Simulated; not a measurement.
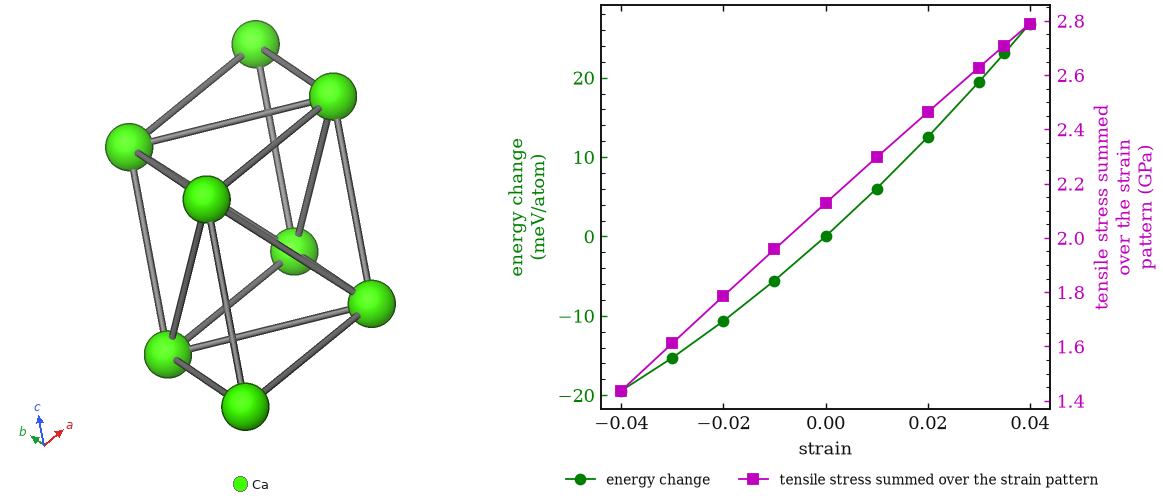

Caption: Energy change and tensile stress summed over the strain pattern against strain for Ca, space group Fm-3m (No. 225). The cell is drawn beside the plot.

The energy falls towards negative values, so the start isn't a stationary minimum along this path. The energy change rises from −19.44 meV/atom at strain −0.040 to 26.82 meV/atom at 0.040. The tensile stress summed over the strain pattern rises from 1.437 GPa at strain −0.040 to 2.790 GPa at 0.040. The slope of stress against strain at the start, which at zero pressure is the clamped-ion constant C11, is 16.9 GPa.

Calculation: homogeneous strain of a crystal along one Voigt pattern with engineering shear, fractional coordinates fixed, by plane-wave density functional theory with PAW datasets, free energies less that of the undisturbed cell; scalar-relativistic. Level: LDA, no spin polarisation.

```tsv
setting	value
wave cutoff	420 eV
k mesh	14×14×14
occupations	Gaussian
smearing width	0.15 eV
k shift	(0, 0, 0) (mesh steps)
start	as given
strain pattern	(1, 0, 0, 0, 0, 0) (xx yy zz yz xz xy with engineering shear)
```

Structure:
```
CELL_PARAMETERS angstrom
0.00000 2.79420 2.79420
2.79420 0.00000 2.79420
2.79420 2.79420 0.00000
ATOMIC_POSITIONS crystal
Ca 0.00000 0.00000 0.00000
```

Limits of the calculation: reference crystal is not relaxed.

Run times: 10 of the runs behind this (LDA single point) needed 2.2 to 5.6 s of wall time each (median 4.9 s), on one thread (processor not recorded). Launch command: `dft run input.yaml --threads 1 --pin off --max-ram 1228MiB --backend cpu --events-out ev --progress --plain --runs-dir out`. The program was a development build.
